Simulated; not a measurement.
# TiSi: geometry relaxation (part 2 of 2)

TiSi (6 atoms in the cell); DFT r2SCAN, scalar-relativistic, plane waves, PAW, no spin polarisation; cutoff 500 eV, 12×12×8 k-mesh, Gaussian smearing of 0.1 eV. The structure derives from a Materials Project entry. It belongs to a series of runs on one base structure; here: 3 of 6 Ti sites taken by Si, cell and atoms relaxed.

Geometry of the input (Å; fractional positions):
```
2.2371  -3.8748  0.0000
-4.4743  0.0000  0.0000
0.0000  0.0000  -5.4100
Si 1.0000  0.0000  0.5000
Ti 1.0000  0.0000  0.0000
Si 0.3333  0.6667  0.2500
Si 0.3333  0.6667  0.7500
Ti 0.6667  0.3333  0.2500
Ti 0.6667  0.3333  0.7500
```

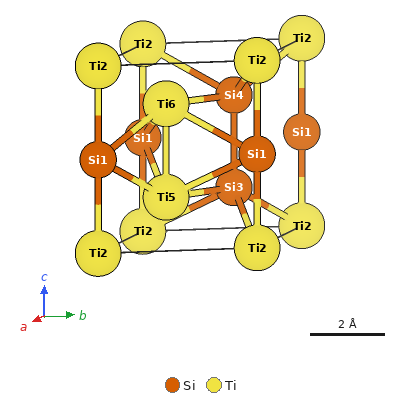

**Figure 1.** The geometry at step 2 of the log (ball-and-stick view of the cell of the calculation, seen slightly off an axis; atoms are numbered from 1 in the order of the input).

The program's output, continued
```
SCF iter   1: F=—  HF=-9430.975949 eV  |F-HF|=—  |Δ(HF+E_count)|=         —  Δρ=2.20e-3  dr2=1.09e-2  dr2_τ=9.52e-3  ethr=2.33e-5  ⟨swp⟩=1.0  Hψ=13529  notcnv=0
preconditioner: auto → Kerker (q_TF=auto, 2.459 Å⁻¹)  [metal: Δε(μ)=0.005 eV  Ē_g=5.237 eV  σ=0.100 eV  W_gap=0.03  n_scr=22 (ndim 8)  ℏωp=19.2 eV  f_vac=0.000  D(μ)=6.84/eV (n_scr^D=72)]
SCF iter   2: F=—  HF=-9430.981696 eV  |F-HF|=—  |Δ(HF+E_count)|=   5.75e-3  Δρ=2.06e-3  dr2=6.50e-3  dr2_τ=4.20e-4  ethr=2.28e-5  ⟨swp⟩=2.1  Hψ=3689  notcnv=0
SCF iter   3: F=—  HF=-9430.981263 eV  |F-HF|=—  |Δ(HF+E_count)|=   4.33e-4  Δρ=6.79e-4  dr2=1.24e-3  dr2_τ=3.09e-5  ethr=1.35e-5  ⟨swp⟩=2.0  Hψ=3313  notcnv=0
SCF iter   4: F=—  HF=-9430.981133 eV  |F-HF|=—  |Δ(HF+E_count)|=   1.30e-4  Δρ=2.80e-4  dr2=2.12e-4  dr2_τ=2.43e-6  ethr=2.58e-6  ⟨swp⟩=1.0  Hψ=2853  notcnv=0
SCF iter   5: F=—  HF=-9430.981096 eV  |F-HF|=—  |Δ(HF+E_count)|=   3.75e-5  Δρ=7.94e-5  dr2=1.19e-5  dr2_τ=1.86e-7  ethr=4.41e-7  ⟨swp⟩=2.0  Hψ=3746  notcnv=0
SCF iter   6: F=—  HF=-9430.981095 eV  |F-HF|=—  |Δ(HF+E_count)|=   7.95e-7  Δρ=2.70e-5  dr2=7.43e-7  dr2_τ=3.32e-8  ethr=2.48e-8  ⟨swp⟩=2.0  Hψ=3847  notcnv=0
SCF iter   7: F=-9430.981095 eV  HF=-9430.981095 eV  |F-HF|=2.21e-8  |Δ(HF+E_count)|=   1.54e-7  Δρ=1.02e-5  dr2=8.92e-8  dr2_τ=5.58e-9  ethr=1.25e-9  ⟨swp⟩=9.6  Hψ=19239  notcnv=0
SCF 4 converged in 7 iterations: F = -9430.981095 eV  dr2 = 8.92e-8
  Residual-converged pass: ⟨swp⟩=1.0  Hψ=3231  notcnv=0  max |occ|·‖R‖ = 7.1e-9 eV (tolerance 1.0e-8 eV)  dr2=8.92e-8  dr2_τ=5.58e-9  dr2_onsite=6.73e-9  max |Δocc| = 2.0e-10
  greatest PAW one-centre occupation: 1.002 electrons in one spin orbital (limit 2), on the Ti atom at site 5 (counted from 0), in its partial waves of l = 1
relax step   4: F+E_penalty+E_count = -9430.98109512 eV  Δ(F+E_penalty+E_count) = -1.381e-3 eV  max|allowed force component| = 1.743e-2 eV/Å  Δτ_max = 0.0089 Å  P = -0.207 GPa  Ω = 89.621 Å³  energy of the carried Pulay correction = +1.447e-3 eV  (7 SCF iters, dr2 threshold 6.00e-7 eV, accepted)
Crystal: 6 atoms, lattice volume = 89.461 Å³
iter 1 solved again at ethr=1.97e-7 eV; its pass at ethr=3.10e-3 eV (dr2=9.46e-5 eV) is discarded
SCF iter   1: F=—  HF=-9430.981136 eV  |F-HF|=—  |Δ(HF+E_count)|=         —  Δρ=2.52e-4  dr2=9.52e-5  dr2_τ=1.36e-4  ethr=1.97e-7  ⟨swp⟩=2.0  Hψ=15231  notcnv=0
preconditioner: auto → Kerker (q_TF=auto, 2.459 Å⁻¹)  [metal: Δε(μ)=0.007 eV  Ē_g=5.251 eV  σ=0.100 eV  W_gap=0.04  n_scr=22 (ndim 8)  ℏωp=19.2 eV  f_vac=0.000  D(μ)=6.77/eV (n_scr^D=72)]
SCF iter   2: F=—  HF=-9430.981315 eV  |F-HF|=—  |Δ(HF+E_count)|=   1.78e-4  Δρ=1.96e-4  dr2=5.75e-5  dr2_τ=3.23e-6  ethr=1.97e-7  ⟨swp⟩=2.0  Hψ=4874  notcnv=0
SCF iter   3: F=—  HF=-9430.981311 eV  |F-HF|=—  |Δ(HF+E_count)|=   3.49e-6  Δρ=1.18e-4  dr2=2.26e-5  dr2_τ=8.89e-7  ethr=1.20e-7  ⟨swp⟩=2.0  Hψ=3406  notcnv=0
SCF iter   4: F=—  HF=-9430.981309 eV  |F-HF|=—  |Δ(HF+E_count)|=   2.03e-6  Δρ=5.37e-5  dr2=4.11e-6  dr2_τ=6.63e-8  ethr=4.71e-8  ⟨swp⟩=1.4  Hψ=2907  notcnv=0
SCF iter   5: F=—  HF=-9430.981309 eV  |F-HF|=—  |Δ(HF+E_count)|=   6.03e-7  Δρ=1.84e-5  dr2=4.93e-7  dr2_τ=7.15e-9  ethr=8.56e-9  ⟨swp⟩=2.0  Hψ=3595  notcnv=0
SCF iter   6: F=-9430.981308 eV  HF=-9430.981308 eV  |F-HF|=3.52e-8  |Δ(HF+E_count)|=   4.96e-8  Δρ=7.85e-6  dr2=7.97e-8  dr2_τ=9.55e-10  ethr=6.08e-10  ⟨swp⟩=7.6  Hψ=16130  notcnv=0
SCF 5 converged in 6 iterations: F = -9430.981308 eV  dr2 = 7.97e-8
relax step   5: F+E_penalty+E_count = -9430.98130845 eV  Δ(F+E_penalty+E_count) = -2.133e-4 eV  max|allowed force component| = 3.457e-3 eV/Å  Δτ_max = 0.0018 Å  P = +0.022 GPa  Ω = 89.461 Å³  energy of the carried Pulay correction = +1.504e-3 eV  (6 SCF iters, dr2 threshold 2.92e-7 eV, accepted)
Initial wavefunctions: pseudopotential atomic-orbital guess (no wavefunctions were taken with the density)
iter 1 solved again at ethr=1.48e-6 eV; its pass at ethr=3.10e-3 eV (dr2=7.12e-4 eV) is discarded
SCF iter   1: F=—  HF=-9430.980097 eV  |F-HF|=—  |Δ(HF+E_count)|=         —  Δρ=1.04e-4  dr2=9.62e-7  dr2_τ=1.19e-5  ethr=1.48e-6  ⟨swp⟩=2.6  Hψ=19328  notcnv=0
eigensolver tolerance schedule: the retry pair's looser diagonalisation over-reported the residual by 739.02 of it (diagonalisation noise at 0.55 of the residual, at the tolerance the schedule requests for it); recorded, not acted on — ethr = c·dr2/N_el stays at c = 1.0e-1
preconditioner: auto → Kerker (q_TF=auto, 2.459 Å⁻¹)  [metal: Δε(μ)=0.007 eV  Ē_g=5.252 eV  σ=0.100 eV  W_gap=0.04  n_scr=22 (ndim 8)  ℏωp=19.2 eV  f_vac=0.000  D(μ)=6.77/eV (n_scr^D=72)]
SCF iter   2: F=—  HF=-9430.980106 eV  |F-HF|=—  |Δ(HF+E_count)|=   8.94e-6  Δρ=5.49e-5  dr2=3.36e-7  dr2_τ=4.66e-7  ethr=2.00e-9  ⟨swp⟩=2.1  Hψ=4926  notcnv=0
SCF iter   3: F=—  HF=-9430.980108 eV  |F-HF|=—  |Δ(HF+E_count)|=   1.55e-6  Δρ=1.18e-5  dr2=1.86e-7  dr2_τ=1.29e-8  ethr=7.00e-10  ⟨swp⟩=2.0  Hψ=4871  notcnv=0
SCF iter   4: F=—  HF=-9430.980108 eV  |F-HF|=—  |Δ(HF+E_count)|=   1.66e-9  Δρ=6.74e-6  dr2=7.60e-8  dr2_τ=3.87e-9  ethr=3.88e-10  ⟨swp⟩=2.0  Hψ=3473  notcnv=0
SCF iter   5: F=—  HF=-9430.980108 eV  |F-HF|=—  |Δ(HF+E_count)|=   3.45e-9  Δρ=1.26e-6  dr2=1.36e-9  dr2_τ=2.30e-10  ethr=1.58e-10  ⟨swp⟩=1.9  Hψ=3095  notcnv=0
SCF iter   6: F=-9430.980108 eV  HF=-9430.980108 eV  |F-HF|=4.18e-11  |Δ(HF+E_count)|=  8.44e-10  Δρ=4.96e-7  dr2=2.71e-10  dr2_τ=7.97e-12  ethr=1.12e-12  ⟨swp⟩=6.5  Hψ=14058  notcnv=0
SCF 6 converged in 6 iterations: F = -9430.980108 eV  dr2 = 2.71e-10
relax step   6: F+E_penalty+E_count = -9430.98010758 eV  Δ(F+E_penalty+E_count) = +1.201e-3 eV  max|allowed force component| = 3.447e-3 eV/Å  Δτ_max = 0.0000 Å  P = +0.013 GPa  Ω = 89.461 Å³  stress off target by 2.19e-2 GPa  SCF on the basis re-selected at this cell (its energy is not comparable with the rows above)  (6 SCF iters)
basis re-selected at this cell: Δ(F+E_penalty+E_count) = +1.201e-3 eV, ΔP = -0.009 GPa vs the last step (what re-selecting the basis moved, of the pressure what is left beyond the Pulay correction that the steps carried, after the strain that the cell walked since its last selection, with what the two solves' SCF thresholds leave and, on support functions, any second-order correction that the steps lacked; it is no measure of the basis error at this ecutwfc). This SCF's stress stands 2.19e-2 GPa from its target on what of the cell is left free (relax.cell.stress_tol is 1.50e-1 GPa) and its largest allowed force component is 3.45e-3 eV/Å (relax.f_tol is 1.50e-2 eV/Å): within both
SCF converged after 6 iterations
Free energy (F): -9430.980108 eV
Harris-Foulkes:  -9430.980108 eV  (|F-HF|=4.18e-11)
Internal energy: -9430.946244 eV  (E = F + TS)
E sigma→0 (E₀):  -9430.963176 eV
Entropy (-TS):   -0.033864 eV (-5.644 meV/atom)
Fermi energy:    12.712248 eV
--- Per-component energies (eV) ---
  E_band       = -438.839837
  E_kinetic    = 950.187475
  E_local      = -2996.442336  (includes V_loc(G=0)·N_el)
  E_nonlocal   = 97.245301
  E_hartree    = 1291.293401
  E_xc         = -437.786216
  E_vxc        = -555.726561  (∫ρ·V_xc dr)
  E_paw        = -4730.159609  (= ΣΔE_a)
  E_vpaw       = -550.934194  (= ΣTr[D̂ρ^β])
  E_aug_tail   = 0.000299  (compensation charges beyond the density's cutoff)
  E_vtau       = 34.243922  (kinetic-family band-sum trace: ∫τ·v_τ [+ j·A + Jᵃ·Aᵃ] dr)
  E_ewald      = -3604.294887
  E_core_change = -0.989670  (= ΣΔE_core)
  E_smearing   = -0.033864  (= −TS)
  E_closure    = -0.000000  (closes the sum)
  Σ components = -9430.980108   (vs F -9430.980108, Δ=0.00e0)
--- Forces (eV/Å), atoms counted from 1 ---
  atom   1  Si     0.00000000     0.00000000     0.00000000
  atom   2  Ti    -0.00000000     0.00000000     0.00000000
  atom   3  Si     0.00000000    -0.00000000     0.00344663
  atom   4  Si     0.00000000    -0.00000000    -0.00344663
  atom   5  Ti     0.00000000    -0.00000000    -0.00338543
  atom   6  Ti     0.00000000    -0.00000000     0.00338543
  max |Σ_I F_I| component: 2.78e-17 eV/Å
--- Stress (GPa, compression-positive) ---
        0.021868       0.000000       0.000000
        0.000000       0.021868       0.000000
        0.000000       0.000000      -0.003496
  P = ⅓ Tr σ = 0.0134 GPa (0.134 kbar)
--- Band table (eV; the first three rows and the last of 95) ---
  k-point 0: bands = ["-46.2005", "-45.7603", "-45.5940", "-21.5080", "-21.5070", "-21.4394", "-21.4394", "-20.9821", "-20.9821", "-20.8893", "-20.8893", "-20.4086", "0.5116", "6.1843", "6.2204", "8.3714", "8.3714", "9.4677", "10.9958", "10.9958", "11.4628", "11.4628", "11.4827", "11.8620", "11.8620", "14.8139", "15.0201", "15.0201", "15.2871", "16.1690"]
  k-point 1: bands = ["-46.2003", "-45.7541", "-45.6005", "-21.5095", "-21.4661", "-21.4385", "-21.4385", "-20.9797", "-20.9797", "-20.8927", "-20.8927", "-20.4525", "0.5969", "5.1338", "7.2248", "8.4122", "8.4122", "9.6771", "10.7377", "10.7377", "11.5740", "11.5740", "11.5980", "12.0109", "12.0109", "14.0979", "14.8892", "14.8892", "15.5357", "16.1921"]
  k-point 2: bands = ["-46.2000", "-45.7366", "-45.6190", "-21.5104", "-21.4362", "-21.4362", "-21.3520", "-20.9732", "-20.9732", "-20.9019", "-20.9019", "-20.5766", "0.8405", "4.1376", "8.1002", "8.5253", "8.5253", "10.1578", "10.3308", "10.3308", "11.7120", "11.7120", "11.8689", "12.2503", "12.2503", "13.3559", "14.6889", "14.6889", "15.6165", "16.0139"]
  k-point 94: bands = ["-46.1945", "-45.6831", "-45.6781", "-21.5408", "-21.4710", "-21.4330", "-20.9681", "-20.9666", "-20.9606", "-20.9424", "-20.9301", "-20.8911", "3.3479", "4.1542", "4.2407", "7.2577", "7.7941", "9.1799", "11.2440", "12.1261", "12.5118", "12.5315", "12.6415", "12.9415", "13.1670", "13.5003", "14.0052", "14.3039", "14.6188", "15.2886"]
--- Relaxed structure (5 steps of the walk, 5 accepted, 1 SCFs on fresh bases) ---
  F+E_penalty+E_count = -9430.98010758 eV   max|allowed force component| = 3.447e-3 eV/Å   (the final SCF, on the basis selected at the relaxed cell)
  cell:  # Å, volume = 89.4614 Å³
    - [2.245249533244095, -3.8888862672490796, 0.0]
    - [-4.49049906648819, 0.0, 0.0]
    - [0.0, 0.0, -5.1228971574096605]
  atoms:
    - { symbol: Si, position: [1.0, 0.0, 0.5] }
    - { symbol: Ti, position: [1.0, 0.0, -5.344206414300038e-20] }
    - { symbol: Si, position: [0.3333333333333333, 0.6666666666666666, 0.25760904911681304] }
    - { symbol: Si, position: [0.3333333333333333, 0.6666666666666666, 0.7423909508831871] }
    - { symbol: Ti, position: [0.6666666666666666, 0.3333333333333333, 0.24916538409725614] }
    - { symbol: Ti, position: [0.6666666666666666, 0.3333333333333333, 0.7508346159027439] }
```

Trajectory as extended XYZ (Å, eV, eV/Å), 6 frames, from step=1 to step=6
```
6
Lattice="2.2371 -3.8748 0.0000 -4.4743 0.0000 0.0000 0.0000 0.0000 -5.4100" Properties=species:S:1:pos:R:3:forces:R:3 step=1 energy=-9430.78528 pressure_GPa=-4.92
Si    2.2371   -3.8748   -2.7050    0.0000   0.0000   0.0000
Ti    2.2371   -3.8748    0.0000    0.0000   0.0000   0.0000
Si   -2.2371   -1.2916   -1.3525    0.0000   0.0000  -0.1954
Si   -2.2371   -1.2916   -4.0575    0.0000   0.0000   0.1954
Ti    0.0000   -2.5832   -1.3525    0.0000   0.0000  -0.0281
Ti    0.0000   -2.5832   -4.0575    0.0000   0.0000   0.0281
6
Lattice="2.2259 -3.8554 0.0000 -4.4519 0.0000 0.0000 0.0000 0.0000 -5.1399" Properties=species:S:1:pos:R:3:forces:R:3 step=2 energy=-9430.96350 pressure_GPa=1.86
Si    2.2259   -3.8554   -2.5700    0.0000   0.0000   0.0000
Ti    2.2259   -3.8554    0.0000    0.0000   0.0000   0.0000
Si   -2.2259   -1.2851   -1.3024    0.0000   0.0000  -0.2235
Si   -2.2259   -1.2851   -3.8375    0.0000   0.0000   0.2235
Ti    0.0000   -2.5703   -1.2893    0.0000   0.0000   0.0585
Ti    0.0000   -2.5703   -3.8506    0.0000   0.0000  -0.0585
6
Lattice="2.2456 -3.8896 0.0000 -4.4913 0.0000 0.0000 0.0000 0.0000 -5.1082" Properties=species:S:1:pos:R:3:forces:R:3 step=3 energy=-9430.97971 pressure_GPa=0.34
Si    2.2456   -3.8896   -2.5541    0.0000   0.0000   0.0000
Ti    2.2456   -3.8896    0.0000    0.0000   0.0000   0.0000
Si   -2.2456   -1.2965   -1.3219    0.0000   0.0000   0.0707
Si   -2.2456   -1.2965   -3.7863    0.0000   0.0000  -0.0707
Ti    0.0000   -2.5931   -1.2807    0.0000   0.0000   0.0736
Ti    0.0000   -2.5931   -3.8275    0.0000   0.0000  -0.0736
6
Lattice="2.2459 -3.8901 0.0000 -4.4919 0.0000 0.0000 0.0000 0.0000 -5.1289" Properties=species:S:1:pos:R:3:forces:R:3 step=4 energy=-9430.98109 pressure_GPa=-0.21
Si    2.2459   -3.8901   -2.5645    0.0000   0.0000   0.0000
Ti    2.2459   -3.8901    0.0000    0.0000   0.0000   0.0000
Si   -2.2459   -1.2967   -1.3195    0.0000   0.0000  -0.0174
Si   -2.2459   -1.2967   -3.8094    0.0000   0.0000   0.0174
Ti    0.0000   -2.5934   -1.2775    0.0000   0.0000  -0.0066
Ti    0.0000   -2.5934   -3.8514    0.0000   0.0000   0.0066
6
Lattice="2.2452 -3.8889 0.0000 -4.4905 0.0000 0.0000 0.0000 0.0000 -5.1229" Properties=species:S:1:pos:R:3:forces:R:3 step=5 energy=-9430.98131 pressure_GPa=0.02
Si    2.2452   -3.8889   -2.5614    0.0000   0.0000   0.0000
Ti    2.2452   -3.8889    0.0000    0.0000   0.0000   0.0000
Si   -2.2452   -1.2963   -1.3197    0.0000   0.0000   0.0035
Si   -2.2452   -1.2963   -3.8032    0.0000   0.0000  -0.0035
Ti    0.0000   -2.5926   -1.2764    0.0000   0.0000  -0.0032
Ti    0.0000   -2.5926   -3.8464    0.0000   0.0000   0.0032
6
Lattice="2.2452 -3.8889 0.0000 -4.4905 0.0000 0.0000 0.0000 0.0000 -5.1229" Properties=species:S:1:pos:R:3:forces:R:3 step=6 energy=-9430.98011 pressure_GPa=0.01
Si    2.2452   -3.8889   -2.5614    0.0000   0.0000   0.0000
Ti    2.2452   -3.8889    0.0000    0.0000   0.0000   0.0000
Si   -2.2452   -1.2963   -1.3197    0.0000   0.0000   0.0034
Si   -2.2452   -1.2963   -3.8032    0.0000   0.0000  -0.0034
Ti    0.0000   -2.5926   -1.2764    0.0000   0.0000  -0.0034
Ti    0.0000   -2.5926   -3.8464    0.0000   0.0000   0.0034
```

Results in brief

```json
{"quantity": "outcome", "value": "converged"}
{"quantity": "space group (tolerance 0.01 Å)", "value": "P-6m2 (187)"}
{"quantity": "electrons treated", "value": "48"}
{"quantity": "free energy", "value": "−9430.9801 eV"}
{"quantity": "Fermi energy", "value": "12.712 eV"}
{"quantity": "gap on the k-point mesh", "value": "none (metallic)"}
{"quantity": "pressure", "value": "0.01 GPa"}
{"quantity": "final volume", "value": "89.46 Å³"}
{"quantity": "largest force (length of the vector) at the end", "value": "0.003 eV/Å"}
{"quantity": "final cell", "value": "a = 4.490 Å, b = 4.490 Å, c = 5.123 Å, α = 90.00°, β = 90.00°, γ = 120.00°"}
{"quantity": "hardware", "value": "1 thread of Intel Xeon @ 2.50GHz (Skylake/Cascade Lake), 189 GiB of memory available, shared host"}
{"quantity": "wall time", "value": "9.7 min"}
{"quantity": "peak memory", "value": "0.79 GiB"}
```
